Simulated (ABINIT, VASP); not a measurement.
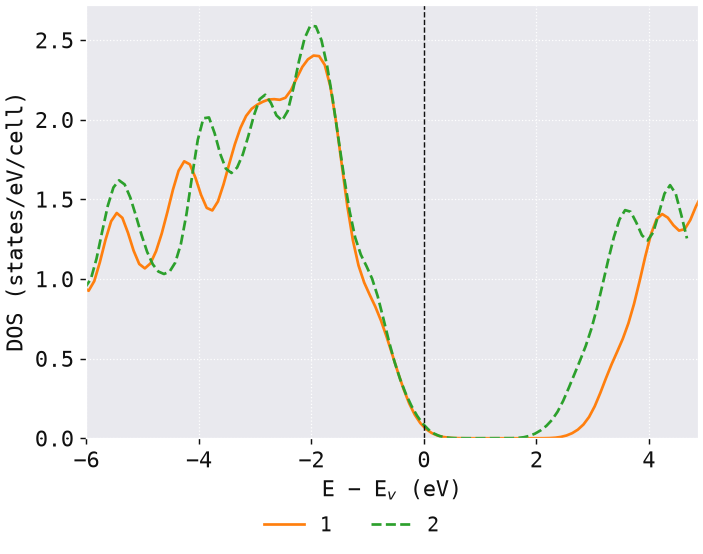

Total densities of states of wurtzite SiC, space group P6_3mc (No. 186), 4 atoms in the cell (a = 3.076 Å, c = 5.048 Å (hexagonal axes)), by two methods on the same cell. The DOS curves are built from the levels of the k mesh with Gaussians 0.55 eV wide, which also blur the band edges; ripples of that width can come from the mesh. Each is counted from its own valence-band top.

### Which curve is which? The methods: r2SCAN (VASP), SOGGA (ABINIT).

1 is r2SCAN (VASP); 2 is SOGGA (ABINIT). r2SCAN (VASP) gives a gap of 2.70 eV and SOGGA (ABINIT) gives a gap of 2.07 eV.

Settings. r2SCAN (VASP): VASP PAW PBE potentials, release 64 (Si, C), no spin polarisation, no spin-orbit coupling, 10×10×6 k mesh, 520 eV cutoff, Gaussian smearing of 0.02 eV (VASP). SOGGA (ABINIT): JTH PAW PBE v2.0, no spin polarisation, no spin-orbit coupling, 10×10×5 k mesh, 544 eV cutoff, Fermi-Dirac smearing of 0.05 eV (ABINIT).

Gaps are the smallest over all k points computed. The two runs differ in program as well. The PAW data sets were made with another functional. The mesh misses the band edges, which the band path finds closer together. LDA, GGA and most meta-GGA functionals understate gaps.

Wall times: SOGGA band structure in ABINIT, 69 s on one thread of Arm Neoverse V2. Each time covers all that its run computed. The hosts were shared with other jobs.
